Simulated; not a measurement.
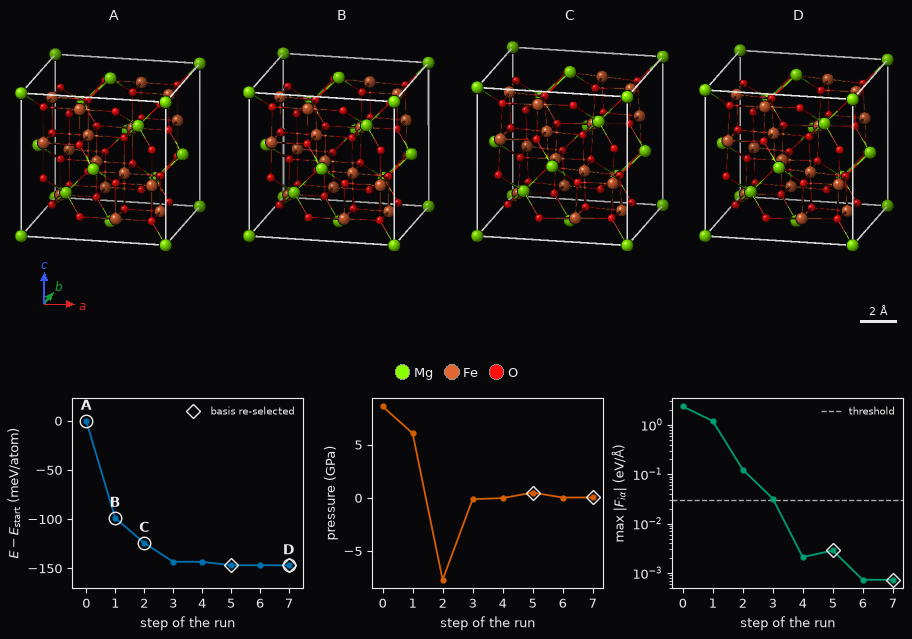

Frames of a relaxation of solid MgFe$_{2}$O$_{4}$ (set up in Fd-3m), marked on the history of the run. Style: ball-and-stick. Shown: the conventional cell (4 times the calculation's cell), slightly off an axis. Lengths and directions refer to the drawn axes.

The start goes back to a measured structure.

Method: DFT, PAW plane waves, PBE+U.

Input
```yaml
crystal:
  lattice:
    - [0.0, 4.20379751, 4.20379751]
    - [4.20379751, 0.0, 4.20379751]
    - [4.20379751, 4.20379751, 0.0]
  atoms:
    - { symbol: Mg, position: [0.0, 0.0, 0.0] }
    - { symbol: Mg, position: [0.25, 0.25, 0.25] }
    - { symbol: Fe, position: [0.625, 0.625, 0.625] }
    - { symbol: Fe, position: [0.125, 0.625, 0.625] }
    - { symbol: Fe, position: [0.625, 0.625, 0.125] }
    - { symbol: Fe, position: [0.625, 0.125, 0.625] }
    - { symbol: O, position: [0.375, 0.375, 0.375] }
    - { symbol: O, position: [0.375, 0.875, 0.875] }
    - { symbol: O, position: [0.375, 0.375, 0.875] }
    - { symbol: O, position: [0.875, 0.375, 0.875] }
    - { symbol: O, position: [0.875, 0.375, 0.375] }
    - { symbol: O, position: [0.875, 0.875, 0.875] }
    - { symbol: O, position: [0.375, 0.875, 0.375] }
    - { symbol: O, position: [0.875, 0.875, 0.375] }
  symmetry: { detect: false, time_reversal: true }
kpoints:
  mp_grid: { grid: [5, 5, 5], shift: [0, 0, 0] }
magnetization:
  spin_polarized: true
scf:
  occupations: { method: gaussian, width: 0.1471 }
  lower_state_search: "off"
hamiltonian:
  pseudopotentials: { kind: paw }
  xc: pbe
  hubbard:
    projectors: all-electron-ortho-atomic
    sites: [{ species: Fe, l: d, u: 7.59, j: 0.84 }]
basis:
  ecutwfc: 420
  fft_grid_basis: typed
relax:
  max_steps: 80
  cell: { p_target: 0.0 }
  f_tol: 0.03
output:
  forces: true
  stress: true
  eigenvalues: true
  bader: true
  populations: true
  elf: true
  write_potential: true
  volumetric_format: npy
  dos:
    e_range: [-12, 8]
    de: 0.05
    projected: { site_lists: { Fe: [Fe], Mg: [Mg], O: [O] } }
checkpoint:
  read: saved_state
```

Command:
```bash
dft run input.yaml --threads 2 --pin off --max-ram 4096MiB --backend cpu --events-out ev --progress --plain --runs-dir out
```

Describe the path.

Answer. The largest move relative to the cell is that of O7, 0.15 Å along [1 1 1]. Largest moves by element: O 0.15 Å, Mg 0.01 Å, Fe 0.01 Å. Cell: a = b = c 8.408 → 8.586 Å (+2.1 %). Volume +6.5 %. Some distances before and after: Mg2–O7 1.804 → 2.003 Å, Mg1–O10 1.822 → 2.003 Å, Mg2–O11 1.832 → 2.003 Å, Mg1–O8 1.836 → 2.003 Å. Bond angles that change, for instance: Fe4–O7–Fe5 89.3° → 94.5°, O8–Fe3–O9 90.0° → 94.7°, Fe3–O14–Fe4 90.0° → 94.5°. The space group (tolerance 0.01 Å) goes from P1 (No. 1) to Fd-3m (No. 227). After 5 accepted moves (7 points after the start) the energy has fallen by 147 meV per atom. Largest force component: 2.4 eV/Å at the start, 0.00073 eV/Å at the end. Pressure: 8.61 GPa at the start and 0.05 GPa at the end. The SCF was repeated twice at an unchanged geometry on a basis and grid sized afresh for the cell, which shifted the energy by 3.5 meV per atom at most. The program noted that the start was displaced slightly to test its symmetry. Cost: 20 min on 2 threads of Arm Neoverse V2 (shared host), peak memory 1.7 GiB. Energy changes below include the shifts from bases selected anew. From step 0 to 1: O atoms move most (0.07 Å), volume +1.4 %, energy −98.7 meV per atom. From step 1 to 2: O7 moves most (0.11 Å), volume +10.5 %, energy −25.4 meV per atom. From step 2 to 7: O atoms move most (0.02 Å), volume −4.9 %, energy −22.8 meV per atom.

```csv
step,"E − E(0), meV/atom","largest force component, eV/Å","pressure, GPa","volume, Å³/atom",note
0,0.00,2.3628,8.61,10.613,
1,-98.66,1.1994,6.08,10.763,
2,-124.05,0.1246,-7.70,11.890,
3,-143.17,0.0323,-0.11,11.283,
4,-143.27,0.0021,-0.02,11.269,
5,-146.78,0.0029,0.50,11.269,"same geometry, new basis"
6,-146.71,0.0007,0.04,11.303,
7,-146.88,0.0007,0.05,11.303,"same geometry, new basis"
```
